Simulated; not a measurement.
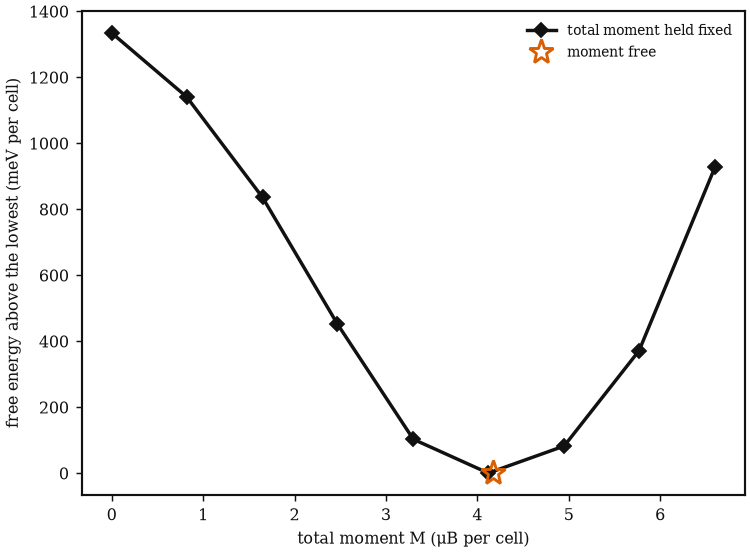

Fixed-spin-moment scan.
MnPt₃ (Pm-3m, 4 atoms in the cell); the program, DFT, PBEsol, PAW, plane waves, scalar-relativistic; cutoff 420 eV, 8×8×8 k-mesh, Fermi–Dirac smearing of 0.1 eV, collinear spins.

Which total moment is preferred in this cell?

Answer. Among the held moments the energy is lowest at M = 4.1 μB. The best free run ends at M = 4.2 μB, at or below every held value. Antiparallel orders weren't tried, and these are the states found from these starts; lower ones may exist.

How far does the point at M = 0 lie above the minimum?

Answer. About 1300 meV per cell. That run is non-magnetic, so this is the energy of forming the moments.

Run times: 11 timed runs behind this (inputs of 4 atoms) needed 6.2 to 18 s of wall time each (median 15 s), on 2 threads (processor not recorded). The program was a development build.
